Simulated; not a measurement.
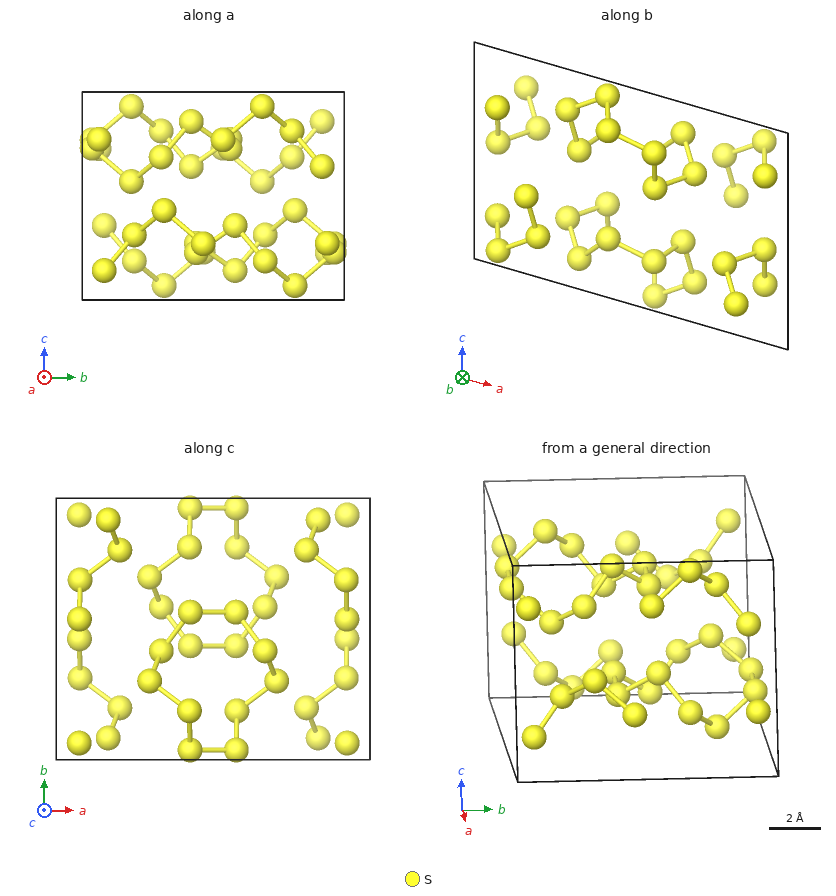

Shown here is a ball-and-stick view of the crystal, taken along the a axis, along the b axis, along the c axis and from a general direction. The box is the conventional unit cell; atoms on or close to its faces, edges and corners are drawn wherever they repeat.

Cell constants: a = 12.93 Å, b = 10.37 Å, c = 8.58 Å, α = 90.00°, β = 106.19°, γ = 90.00°.

The composition is S.

To which lattice type does it belong?

Answer. Base-centred monoclinic.

How many neighbours does S have, and of what kind?

Answer. Each S has two S in a bent arrangement at about 2.0 to 2.1 Å.

What extended units do the bonds make?

Answer. The bonds build separate S10 groups.

Its origin is a structure listed in the Materials Project. Earlier steps of the study may have refined or changed the cell and positions. It was run through an electronic-structure code as a DFT input.

Cost: the PBE single point behind this (20 atoms in its input) took 11 s of wall time on one thread (processor not recorded). The program was a development build.
